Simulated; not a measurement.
Input file:

```
crystal:
  lattice:
    - [0.0, 5.5073398843, -5.5073398843]
    - [5.5073398843, 5.5073398843, 0.0]
    - [5.5073398843, 0.0, -5.5073398843]
  atoms:
    - { symbol: Al, position: [0.0, 0.0, 0.5] }
    - { symbol: Al, position: [0.0, 0.5, 0.5] }
    - { symbol: Al, position: [0.5, 0.0, 0.5] }
    - { symbol: Al, position: [0.5, 0.5, 0.5] }
    - { symbol: Al, position: [0.0, 0.0, 1.0] }
    - { symbol: Al, position: [0.0, 0.5, 1.0] }
    - { symbol: Al, position: [0.5, 0.0, 1.0] }
    - { symbol: Al, position: [0.5, 0.5, 1.0] }
    - { symbol: P, position: [0.125, 0.125, 0.125] }
    - { symbol: P, position: [0.125, 0.625, 0.125] }
    - { symbol: P, position: [0.625, 0.125, 0.125] }
    - { symbol: P, position: [0.625, 0.625, 0.125] }
    - { symbol: P, position: [0.125, 0.125, 0.625] }
    - { symbol: P, position: [0.125, 0.625, 0.625] }
    - { symbol: P, position: [0.625, 0.125, 0.625] }
    - { symbol: P, position: [0.625, 0.625, 0.625] }
basis:
  ecutwfc: 420
  xc_grid: 2
kpoints:
  mp_grid: { grid: [3, 3, 3], shift: [0.0, 0.0, 0.0] }
hamiltonian:
  xc: pbe
scf:
  occupations: { method: gaussian, width: 0.01 }
output:
  forces: true
  stress: true
  eigenvalues: true
  write_density: true
  write_potential: true
  elf: true
  volumetric_format: npy
```

Command:

```sh
dft run input.yaml --threads 4 --pin off --max-ram 10240MiB --backend cpu --events-out ev --progress --plain --runs-dir out
```

Space group F-43m; a cell that goes back to a database of computed crystals (as listed there, or changed since), not necessarily the ambient phase.

Level of theory: DFT PBE, scalar-relativistic, plane waves, PAW.

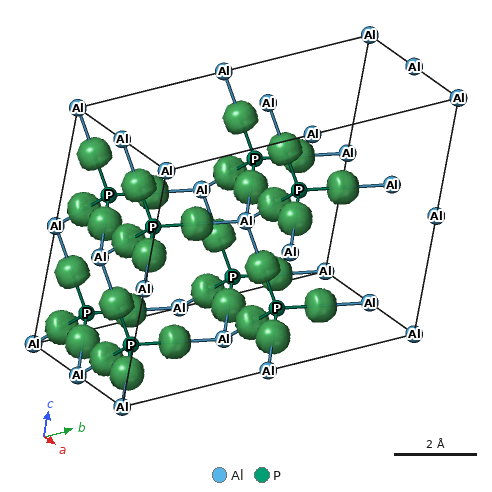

AlP. Isosurface of the electron localisation function at 0.9 (green), seen slightly off an axis. Core shells and regions of very low density are left out. Sticks mark near contacts.

Q: Where are the electrons localised?

A: At this value the surface marks out 32 regions between bonded Al–P atoms (shared pairs), counted in one cell of 16 atoms. Regions shared between cells count once. Profiles from the grid: Al–P (2.38 Å): the ELF peaks at about 0.95 between the atoms: a shared electron pair.

Q: Does the calculation make it a metal, or give it a gap?

A: It is gapped, with a Kohn–Sham gap of 1.6 eV on the k-point mesh (the band edges may lie off the mesh, which would make the gap smaller).

A run of the PBE single point behind this (16 atoms in its input) took 2.6 s on 4 threads of Arm Neoverse V2, with a peak memory of 0.6 GiB. The host was shared, so the time is rough. The program was a development build.
